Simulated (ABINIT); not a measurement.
One cell, run at 4 values of the k-point mesh.
Mg (P6_3/mmc, 2 atoms in the cell); ABINIT, Kohn-Sham DFT of a periodic cell, PBE, JTH PAW PBE v2.0; cutoff 517.02 eV, Fermi–Dirac smearing of 0.05 eV.
ΔE is the free energy less its value at the densest setting, 13×13×6.
Dashed lines or grey bands mark the tolerance: 1 meV/atom and 0.1 GPa.
On logarithmic panels, open markers lie below the reference value and filled ones above.
Values: 4×4×2, 6×6×3, 10×10×5 and 13×13×6.

How do the results converge (to 1 meV/atom and 0.1 GPa)?

Answer. The free energy at the last setting but one, 10×10×5, is still more than 1 meV/atom from the densest setting's value, so the scan doesn't show it converged. It is off by 12 meV/atom at 4×4×2, 45 meV/atom at 6×6×3 and 3.1 meV/atom at 10×10×5. The pressure is within 0.1 GPa of the densest setting's value from 6×6×3 on. It is −1.04 GPa at 4×4×2 and −0.84 GPa at 13×13×6. The system is metallic at this level, and the Fermi surface makes the k-point sum converge slowly and unevenly.

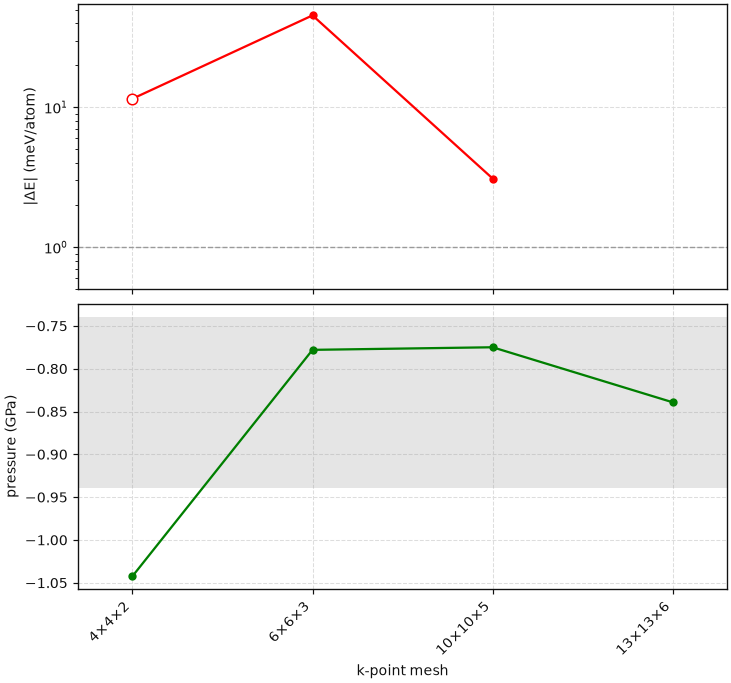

Run times: 4 timed runs behind this (PBE single point; inputs of 2 atoms) took 4.7 to 35 s of wall time each, on one thread of Arm Neoverse V1 or Intel Xeon at 2.7 GHz. Launch command: `abinit run.abi > log 2>&1`. The hosts were shared, so the times are rough.
